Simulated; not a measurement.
Here is a crystal structure:

Space group Pm-3m (No. 221). a = 4.085 Å, b = 4.085 Å, c = 4.085 Å, α = 90.00°, β = 90.00°, γ = 90.00°
| atom | site | symmetry | x | y | z |
| --- | --- | --- | --- | --- | --- |
| Sn | 1a | m-3m | 0.0000 | 0.0000 | 0.0000 |
| Pt | 3c | 4/mm.m | 0.0000 | 0.5000 | 0.5000 |

### What does this file describe?

The structure is one of SnPt$_{3}$. Space group: Pm-3m (No. 221). Lattice: primitive cubic. Its structure type: Cu₃Au (L1₂) type. It has 4 atoms to the cell (1 Sn, 3 Pt). The coordination shell of Sn holds twelve Pt in a cuboctahedral arrangement at 2.89 Å. Each Pt has eight Pt and four Sn in a cuboctahedral arrangement (2.89 Å to Pt, 2.89 Å to Sn). The bonds build a three-dimensional framework.

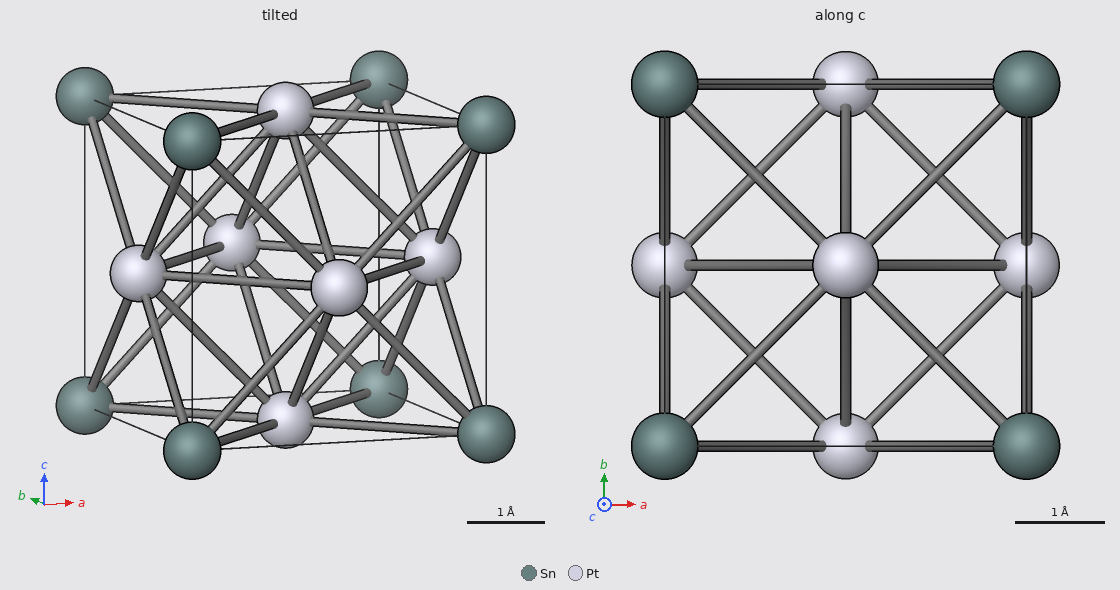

This ball-and-stick model is shown slightly off an axis and along the c axis. Atoms at the boundary of the conventional unit cell (the box) are drawn once for each face, edge or corner they touch.

The cell started as a structure based on an entry of the Crystallography Open Database. The cell was then strained or its atoms displaced on purpose. It went into a calculation with the program.

At this level of theory the run's own cell isn't at rest (stretched, at -11 GPa), so its distances can differ from those at equilibrium, the more so the softer the solid.

Time and hardware: a run of the PBEsol single point behind this (4 atoms in its input) needed 20 s on one thread of Intel Xeon at 2.5 GHz (Skylake/Cascade Lake), with a peak memory of 0.43 GiB. Command: `dft run input.yaml --threads 1 --pin off --max-ram 2560MiB --backend cpu --events-out ev --progress --plain --runs-dir out`. The host was shared, and the program was a development build.
